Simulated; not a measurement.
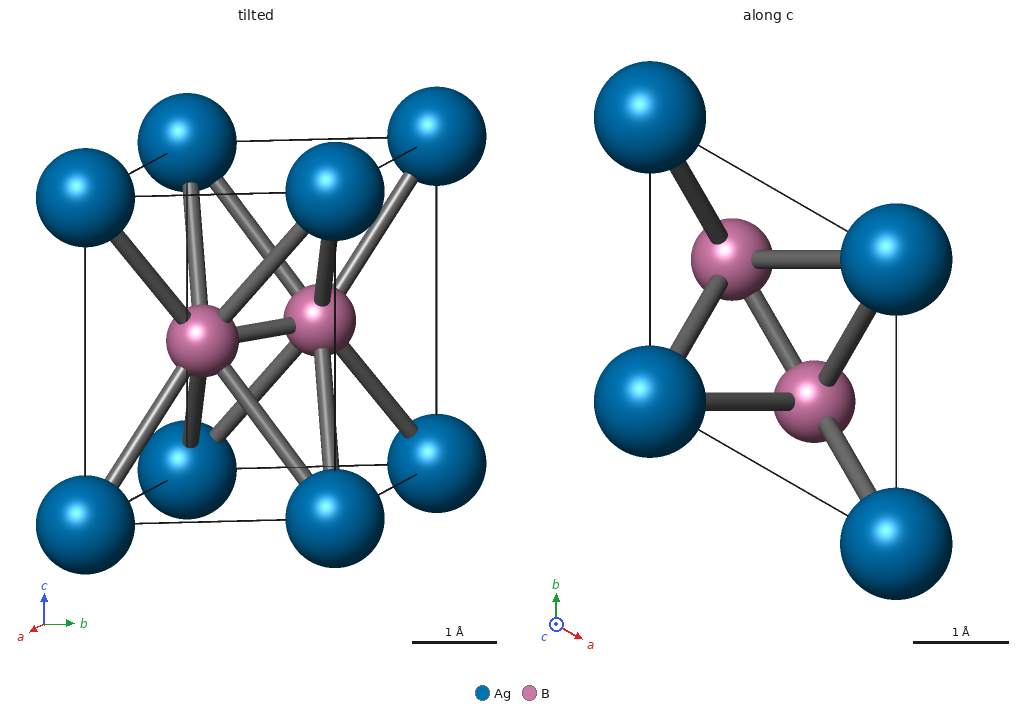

A ball-and-stick picture of a crystal structure, seen slightly off an axis and along the c axis. Thin lines show the conventional unit cell, with boundary atoms drawn in all their periodic places. Cell: a = 3.02 Å, b = 3.02 Å, c = 4.06 Å, α = 90.00°, β = 90.00°, γ = 120.00°.

The cell started as a structure as deposited in the Crystallography Open Database. Earlier steps of the study may have refined or changed the cell and positions. It was run through an electronic-structure code as a DFT input.

Describe the crystal.

Answer. The solid is AgB₂. Symmetry: P6/mmm (No. 191), primitive hexagonal lattice. Its structure type: AlB₂ type. It has 3 atoms to the cell (1 Ag, 2 B). Ag is coordinated by twelve B at about 2.7 Å. Each B atom is coordinated by six Ag and three B (about 2.7 Å to Ag, 1.7 Å to B). Some metal-metal contacts may not be counted. The bonds build a three-dimensional framework.

Calculation details: DFT r2SCAN, scalar-relativistic, plane waves, PAW; 500 eV cutoff, an 18×18×10 mesh of k-points, Gaussian smearing of 0.1 eV, no spin polarisation.

How large a gap does the method give, if there is one?

Answer. No gap: in this calculation bands cross the Fermi level.

What charge does Bader's analysis assign to each element?

Answer. Ag +0.38 e; B -0.19 e.

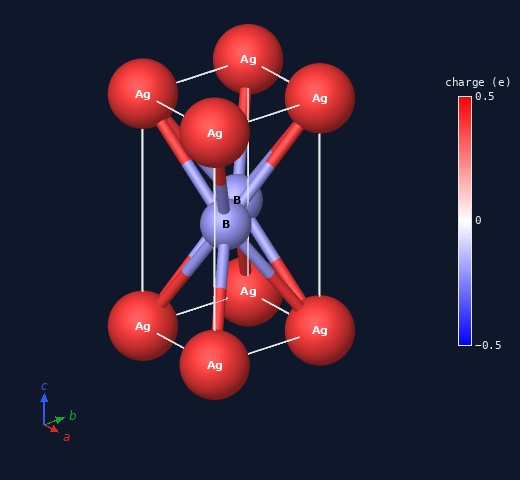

The atoms coloured by those charges. The run's cell of 3 atoms is drawn.

Can this geometry be taken as optimised?

Answer. No. All forces vanish to within 0.01 eV/Å. The pressure is -0.9 GPa, so the cell would contract.

Time and hardware: the r2SCAN single point behind this (3 atoms in its input) needed 53 s (wall time) on one thread (processor not recorded). The command was `dft run input.yaml --threads 1 --pin off --max-ram 2560MiB --backend cpu --events-out ev --progress --plain --runs-dir out`. The program was a development build.
